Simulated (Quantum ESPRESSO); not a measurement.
# ZrN: single-point calculation (part 2 of 2)

Continued. System: ZrN (Fm-3m, 2 atoms in the cell). Method: Kohn-Sham DFT of a periodic cell, PBE, SSSP 1.3 efficiency PBE, no spin polarisation (Quantum ESPRESSO 7.5); cutoff 816.34 eV, 10×10×10 k-mesh, fermi-dirac of 0.05 eV. The structure derives from an entry of the Crystallography Open Database.

Geometry of the input (Å; fractional positions):
```
0.0000  2.3000  2.3000
2.3000  0.0000  2.3000
2.3000  2.3000  0.0000
Zr 0.5000  0.5000  0.5000
N  0.0000  0.0000  0.0000
```

**What the program printed, continued**
```
   -31.8475 -10.7319  -9.7060  -9.7060   3.5569  10.0272  11.9944  11.9944
    20.6117  20.6816  20.6816  22.3441  25.2430  25.2430  30.3130

          k = 0.1414 0.0000 0.0000 (  1299 PWs)   bands (ev):

   -31.9656  -9.7276  -9.6483  -9.6483   1.6468  13.6090  14.6633  14.6633
    16.8153  18.0180  18.0180  19.3448  20.0485  21.6306  27.6711

          k = 0.2121 0.0707-0.0707 (  1300 PWs)   bands (ev):

   -31.9391  -9.9452  -9.6840  -9.6639   2.0117  12.5998  13.9336  14.1070
    16.8411  18.6934  18.7172  20.1809  20.8872  23.0441  28.9247

          k = 0.2828 0.1414-0.1414 (  1306 PWs)   bands (ev):

   -31.9001 -10.2596  -9.7169  -9.6915   2.5518  11.6270  12.9454  13.2924
    17.4040  19.5122  19.6059  21.7383  22.2153  24.3149  30.0696

          k = 0.3536 0.2121-0.2121 (  1296 PWs)   bands (ev):

   -31.8635 -10.5357  -9.7348  -9.7315   3.0754  10.7966  12.3108  12.6010
    18.3477  20.4240  20.4884  23.0733  23.3958  25.0561  29.9125

          k =-0.2828-0.4243 0.4243 (  1283 PWs)   bands (ev):

   -31.8434 -10.6801  -9.7681  -9.7308   3.3851  10.3162  12.1148  12.1819
    19.5484  20.6930  20.7876  23.1009  24.7863  25.2996  29.6806

          k =-0.2121-0.3536 0.3536 (  1289 PWs)   bands (ev):

   -31.8477 -10.6492  -9.7864  -9.7067   3.3393  10.3812  12.0900  12.3025
    19.7353  20.2094  20.6024  23.1258  24.6272  25.2343  29.7820

          k =-0.1414-0.2828 0.2828 (  1296 PWs)   bands (ev):

   -31.8748 -10.4539  -9.7779  -9.6714   2.9550  11.0041  12.3373  12.8105
    18.7387  19.1891  20.4812  22.2616  24.0144  24.4551  30.0291

          k =-0.0707-0.2121 0.2121 (  1299 PWs)   bands (ev):

   -31.9140 -10.1593  -9.7423  -9.6382   2.3993  12.0293  12.8997  13.5423
    18.0763  18.2366  19.5348  20.7984  22.9767  23.2306  29.7805

          k = 0.0000-0.1414 0.1414 (  1299 PWs)   bands (ev):

   -31.9502  -9.8798  -9.6838  -9.6199   1.8832  13.2227  13.6901  14.2665
    17.6302  17.6692  18.4765  19.8294  21.3118  21.9713  28.4076

          k = 0.2828 0.0000 0.0000 (  1307 PWs)   bands (ev):

   -31.9212  -9.9903  -9.7352  -9.7352   2.1244  12.0333  14.3168  14.3168
    15.8961  19.5548  19.5548  19.7355  20.7285  24.3735  29.8278

          k = 0.3536 0.0707-0.0707 (  1298 PWs)   bands (ev):

   -31.8893 -10.1952  -9.7808  -9.7783   2.3842  11.6222  13.6689  13.9372
    16.0128  20.1615  20.3195  20.7404  21.5295  25.4173  30.9325

          k = 0.4243 0.1414-0.1414 (  1286 PWs)   bands (ev):

   -31.8554 -10.4150  -9.8403  -9.8035   2.6934  11.3729  12.8110  13.2877
    16.7580  20.9253  20.9705  22.1213  22.6279  25.8635  29.9073

          k =-0.2121-0.4950 0.4950 (  1280 PWs)   bands (ev):

   -31.8326 -10.5511  -9.9165  -9.7952   2.9588  11.0951  12.4282  12.7056
    17.8843  20.9192  21.0879  23.3836  23.7064  25.9609  29.0998

          k =-0.1414-0.4243 0.4243 (  1287 PWs)   bands (ev):

   -31.8299 -10.5629  -9.9723  -9.7589   3.0939  10.8452  12.3432  12.5391
    19.2298  20.1493  20.4765  23.0856  24.9653  26.0301  29.2770

          k =-0.0707-0.3536 0.3536 (  1290 PWs)   bands (ev):

   -31.8481 -10.4629  -9.9692  -9.7079   3.0271  10.8969  12.2562  12.8682
    19.2289  19.5300  20.4645  21.9679  25.2238  25.3043  29.7755

          k = 0.0000-0.2828 0.2828 (  1301 PWs)   bands (ev):

   -31.8803 -10.3095  -9.8823  -9.6617   2.7590  11.3236  12.4520  13.2583
    18.6399  18.7008  20.4612  21.0109  24.2537  24.4049  30.4109

          k = 0.4243 0.0000 0.0000 (  1283 PWs)   bands (ev):

   -31.8661 -10.2610  -9.8416  -9.8416   2.2962  11.7257  14.2616  14.2616
    15.0099  20.2718  21.0489  21.0489  21.5645  26.1119  32.0507

          k = 0.4950 0.0707-0.0707 (  1285 PWs)   bands (ev):

   -31.8393 -10.3823  -9.9104  -9.8767   2.3199  11.9699  13.5792  14.0137
    15.4438  21.0005  21.4971  21.5661  22.2773  26.3217  29.9033

          k =-0.1414-0.5657 0.5657 (  1281 PWs)   bands (ev):

   -31.8193 -10.4433 -10.0328  -9.8734   2.4662  12.1089  12.8619  13.4427
    16.3897  21.3337  21.5140  22.4540  23.0089  26.6188  28.6629

          k =-0.0707-0.4950 0.4950 (  1286 PWs)   bands (ev):

   -31.8137 -10.4114 -10.1712  -9.8328   2.6975  11.6708  12.7802  12.8665
    17.6837  20.6698  20.9773  22.8195  23.9460  27.6259  28.6727

          k =-0.0000-0.4243 0.4243 (  1294 PWs)   bands (ev):

   -31.8248 -10.4068 -10.1601  -9.7698   2.9225  11.1556  12.4459  12.8484
    19.2014  19.9465  20.1922  22.1824  25.0313  27.3795  29.2409

          k = 0.5657 0.0000 0.0000 (  1290 PWs)   bands (ev):

   -31.8214 -10.4438  -9.9268  -9.9268   2.0895  12.4986  14.3893  14.3893
    14.4137  20.7622  21.9053  21.9053  22.3081  26.3216  28.9247

          k =-0.0707-0.6364 0.6364 (  1295 PWs)   bands (ev):

   -31.8084 -10.4703 -10.0002  -9.9356   2.0868  12.8509  13.5157  14.1560
    15.2303  21.3933  21.8447  21.9356  22.6258  26.6095  27.9433

          k = 0.0000-0.5657 0.5657 (  1288 PWs)   bands (ev):

   -31.8055 -10.4072 -10.1480  -9.9001   2.3153  12.6042  12.9420  13.5384
    16.2844  21.3302  21.5536  22.6133  22.7418  27.5650  27.8385

          k =-0.7071 0.0000 0.0000 (  1298 PWs)   bands (ev):

   -31.8043 -10.5060  -9.9592  -9.9592   1.9452  13.0620  14.2064  14.4735
    14.4735  20.9664  22.1074  22.1074  22.4895  26.6013  27.3346

          k = 0.2828 0.1414 0.0000 (  1306 PWs)   bands (ev):

   -31.9099 -10.1211  -9.7761  -9.6766   2.3419  11.8703  13.3593  13.7930
    16.8831  19.2789  19.7642  20.3533  21.9557  24.3565  30.0954

          k = 0.3536 0.2121-0.0707 (  1298 PWs)   bands (ev):

   -31.8735 -10.3513  -9.8516  -9.7067   2.7393  11.2906  12.6631  13.2264
    17.4624  19.9170  20.6460  21.3904  23.2688  25.2734  30.3108

          k =-0.2828-0.4243 0.5657 (  1283 PWs)   bands (ev):

   -31.8438 -10.5392  -9.8876  -9.7464   3.0536  10.8722  12.3028  12.6986
    18.3739  20.6006  20.7057  22.7048  24.2972  25.6656  29.5599

          k =-0.2121-0.3536 0.4950 (  1292 PWs)   bands (ev):

   -31.8324 -10.6105  -9.8959  -9.7658   3.1723  10.7083  12.3336  12.3669
    19.3561  19.8351  21.0545  23.4073  24.7490  25.6669  29.3415

          k = 0.4243 0.1414-0.0000 (  1298 PWs)   bands (ev):

   -31.8599 -10.3233  -9.8890  -9.7986   2.4979  11.5854  13.3845  13.5501
    16.2124  20.7450  20.8883  21.2506  22.4318  26.0383  30.6784

          k =-0.2121-0.4950 0.6364 (  1286 PWs)   bands (ev):

   -31.8330 -10.4309  -9.9795  -9.8373   2.6481  11.6382  12.7758  13.1726
    16.9656  20.8839  21.3466  21.9624  23.5766  26.3985  29.2829

          k =-0.1414-0.4243 0.5657 (  1285 PWs)   bands (ev):

   -31.8189 -10.4722 -10.0589  -9.8452   2.7944  11.4804  12.6270  12.7920
    18.0473  20.0078  21.4811  22.9169  24.0170  26.9967  28.9303

          k =-0.0707-0.3536 0.4950 (  1286 PWs)   bands (ev):

   -31.8232 -10.4499 -10.0908  -9.8065   2.8853  11.2598  12.5035  12.8014
    18.9162  19.4415  21.0947  22.4454  24.6545  27.1154  29.1895

          k = 0.0000-0.2828 0.4243 (  1286 PWs)   bands (ev):

   -31.8440 -10.4090 -10.0115  -9.7491   2.8700  11.1839  12.4521  13.0223
    18.0889  20.4991  20.5053  21.6597  24.4774  26.0805  29.7067

          k =-0.1414-0.5657 0.7071 (  1282 PWs)   bands (ev):

   -31.8195 -10.4296  -9.9793  -9.9241   2.2809  12.3751  13.4455  13.5491
    15.8640  21.2624  21.5794  21.8618  22.8962  26.5440  28.8197

          k =-0.0707-0.4950 0.6364 (  1283 PWs)   bands (ev):

   -31.8081 -10.4005 -10.1090  -9.9331   2.4008  12.4584  12.9065  13.2462
    16.7491  20.6507  21.9136  22.2208  23.2604  27.4076  28.4357

          k =-0.0000-0.4243 0.5657 (  1283 PWs)   bands (ev):

   -31.8095 -10.2909 -10.2779  -9.8816   2.6332  11.8495  12.8671  12.8741
    17.9583  19.7590  21.5893  22.4899  23.8501  28.6786  28.7329

          k =-0.7071 0.1414 0.0000 (  1294 PWs)   bands (ev):

   -31.8041 -10.4558 -10.0135  -9.9800   2.1332  12.9977  13.4098  13.5882
    15.7808  21.3828  21.6432  22.1111  22.7966  27.1576  27.6065

          k =-0.1414-0.4243 0.7071 (  1281 PWs)   bands (ev):

   -31.8148 -10.3840 -10.1145  -9.9057   2.6207  11.8947  12.7609  12.9727
    17.7383  19.9017  21.7427  22.0872  23.9612  27.5475  29.0793

          k =-0.0707-0.3536 0.6364 (  1274 PWs)   bands (ev):

   -31.8079 -10.3294 -10.1898  -9.9457   2.6124  11.9568  12.8392  12.8707
    18.6819  18.7845  21.9204  22.3986  23.6961  28.6630  28.9249

          k =-0.7071 0.2828 0.0000 (  1278 PWs)   bands (ev):

   -31.8037 -10.3224 -10.1535 -10.0134   2.4628  12.4220  12.9002  12.9744
    17.6326  19.6595  22.1170  22.1256  23.3963  28.5455  28.6436

     the Fermi energy is    17.6748 ev

!    total energy              =    -119.60202314 Ry
     estimated scf accuracy    <          1.1E-10 Ry
     smearing contrib. (-TS)   =      -0.00047067 Ry
     internal energy E=F+TS    =    -119.60155247 Ry

     The total energy is F=E-TS. E is the sum of the following terms:
     one-electron contribution =      -5.33334043 Ry
     hartree contribution      =      13.28282249 Ry
     xc contribution           =     -23.37103850 Ry
     ewald contribution        =    -104.17999603 Ry

     convergence has been achieved in  11 iterations

     negative rho (up, down):  6.256E-02 0.000E+00

     Forces acting on atoms (cartesian axes, Ry/au):

     atom    1 type  1   force =    -0.00000000    0.00000000    0.00000000
     atom    2 type  2   force =     0.00000000    0.00000000    0.00000000

     Total force =     0.000000     Total SCF correction =     0.000000

     Computing stress (Cartesian axis) and pressure

     negative rho (up, down):  6.256E-02 0.000E+00
          total   stress  (Ry/bohr**3)                   (kbar)     P=      -13.61
  -0.00009255   0.00000000  -0.00000000          -13.61        0.00       -0.00
  -0.00000000  -0.00009255  -0.00000000           -0.00      -13.61       -0.00
  -0.00000000  -0.00000000  -0.00009255           -0.00       -0.00      -13.61

=------------------------------------------------------------------------------=
   JOB DONE.
=------------------------------------------------------------------------------=
```

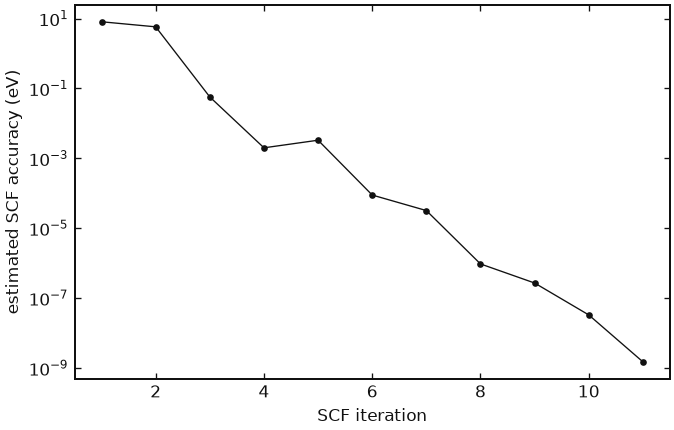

Figure 1. Convergence of the self-consistent field: estimated SCF accuracy against the iteration. The field takes 11 iterations in all.

**Summary**

```csv
quantity,value
outcome,converged
space group (tolerance 0.01 Å),Fm-3m (225)
electrons treated,17
free energy,−1627.2684 eV
Fermi energy,17.675 eV
gap on the k-point mesh,none (metallic)
pressure,−1.36 GPa
largest force (length of the vector),under 0.001 eV/Å
wall time,21 s
peak memory,0.17 GiB
```

Notes on the run: negative rho. The cell holds an odd number of electrons but the run has no spin polarisation.

Hardware used: one thread of Intel Xeon Platinum 8488C (Sapphire Rapids). The host was shared with other jobs.
